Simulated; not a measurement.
Cell and atoms:

```
CELL_PARAMETERS angstrom
3.88330 0.00000 0.00000
0.00000 3.88330 0.00000
0.00000 0.00000 8.29688
ATOMIC_POSITIONS crystal
Ti 0.00000 0.00000 0.49994
Al 0.49980 0.00009 0.25243
Ti 0.49999 0.50036 0.00026
Ti 0.50007 0.49995 0.49963
Al 0.99985 0.50005 0.25240
Al 0.99982 0.50012 0.74765
Al 0.49983 0.00016 0.74774
Al 0.99993 0.00032 0.99995
```

What crystal do these data define?

Answer. Chemical formula Ti$_{3}$Al$_{5}$. Within 0.01 Å the space group is P4/mmm (No. 123), primitive tetragonal. It has 8 atoms to the cell (3 Ti, 5 Al).

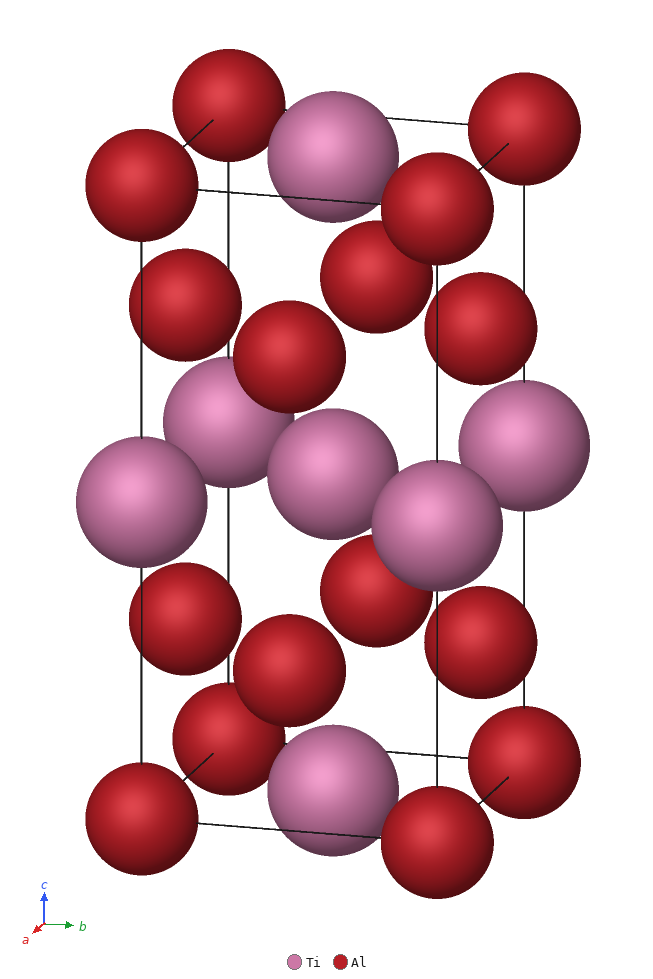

Crystal structure, spheres-only style, seen slightly off an axis. One unit cell is framed, with atoms on its boundary repeated. Colours: titanium pink, aluminium red.

Provenance: a structure listed in the Materials Project. The cell was then strained or its atoms displaced on purpose. The atoms were relaxed in a fixed cell with DFT PBEsol, scalar-relativistic, plane waves, PAW.

The PBEsol relaxation behind this (8 atoms in its input) needed 2.1 min of wall time on 2 threads of Intel Xeon Platinum 8259CL (Skylake/Cascade Lake), with a peak memory of 0.96 GiB. The host was shared with other jobs. The program was a development build.
